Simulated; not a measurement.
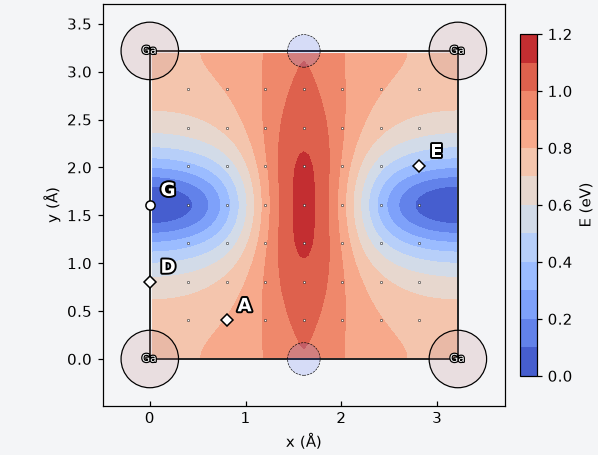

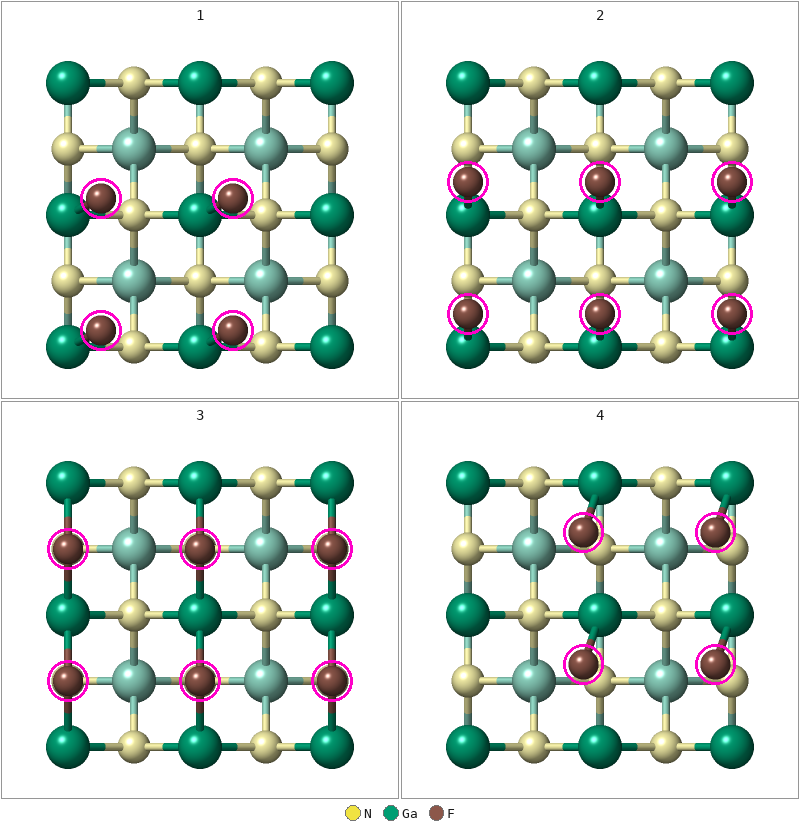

F on a GaN(100) slab cut from the F-43m phase, its upper half relaxed before the scan (6 atoms of substrate and one adsorbate in a 1 × 1 cell). F is moved over the surface cell; relaxed at each place: the height of the adsorbate's atoms; substrate rigid; the origin of the map has the adsorbate above Ga6. Places are given modulo a cell vector. The map is drawn in real space over the plane of the surface. The grid has 8 × 8 points; 25 points were computed and 39 follow by symmetry. Energies are in eV, from the lowest grid point. With one adsorbate in each 1 × 1 cell, its nearest image is 3.2 Å away, so neighbouring adsorbates interact. Method: DFT PBE, scalar-relativistic, plane waves, PAW. Settings: cutoff 420 eV, k-mesh 8×8×1, gaussian smearing 0.05 eV, spin-polarised.

Drawn: filled contours, dots at the grid points, labelled circles for the atoms of the top layer and small ones for the second layer, the outline of one cell of the plane, lettered points. Between grid points the surface is interpolated. The numbered pictures are the structures at these points, in random order. Rings mark the moved atoms.

Question: Which structure belongs to which point?

Answer: A is structure 1: (2/8, 1/8) of the cell vectors [nearest 1 Ga at 1.78 Å], 0.80 eV; D is structure 2: (0/8, 2/8) of the cell vectors [nearest 1 Ga at 1.76 Å], 0.63 eV; E is structure 4: (7/8, 5/8) of the cell vectors [nearest 1 Ga at 1.81 Å], 0.36 eV; G is structure 3: a bridge site between two Ga atoms, (0/8, 4/8) of the cell vectors, 0.00 eV.

Cost: the run behind this (7 atoms in its input) took 31 min on 2 threads of AMD EPYC 9R45 (Zen 5). Launch command: `dft run input.yaml --threads 2 --pin off --max-ram 6144MiB --backend cpu --events-out ev --progress --plain --runs-dir out`. The host was shared, so the time is rough. The program was a development build.
